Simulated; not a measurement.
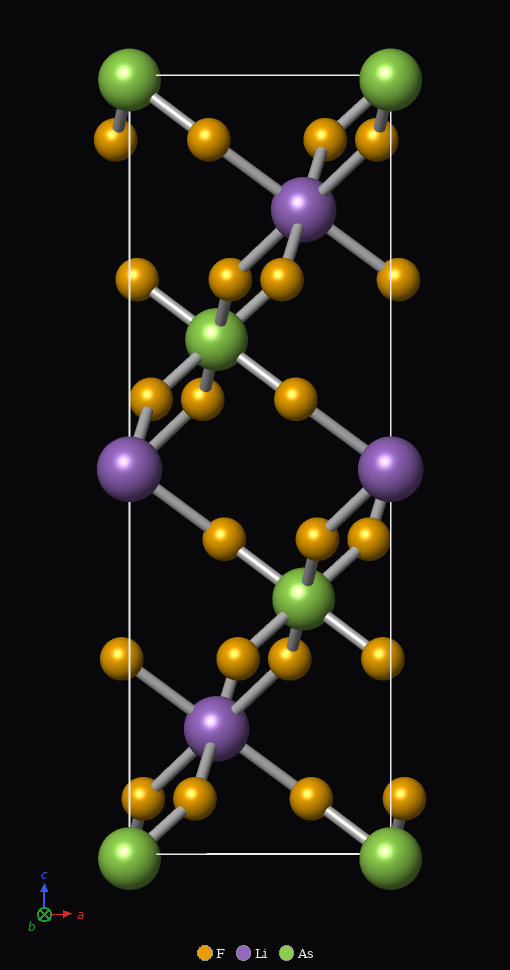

The structure above is drawn in ball-and-stick style and viewed along the b axis. The drawn cell (a repeat of the simulation cell) is drawn as a box.

Edges and angles: a = 5.087 Å, b = 5.086 Å, c = 13.135 Å, α = 89.97°, β = 90.01°, γ = 120.00°.

The composition is LiAsF6.

What is Li bonded to?

Answer. Six F in an octahedral arrangement at about 2.0 Å.

What is F bonded to?

Answer. One Li and one As in a bent arrangement (about 2.0 Å to Li, 1.7 Å to As).

How far does the bonding extend?

Answer. With all bonds counted the structure is a three-dimensional framework. Leaving out the bonds to Li, what remains is separate AsF6 groups.

The initial geometry was a structure listed in the Materials Project. What is shown is the relaxed result from the program, DFT, PBEsol, plane waves, PAW.

Run time: the PBEsol relaxation behind this (8 atoms in its input) took 42 s of wall time on 4 threads of Arm Neoverse V1, with a peak memory of 0.46 GiB. The host was shared, so the time is rough. The program was a development build.
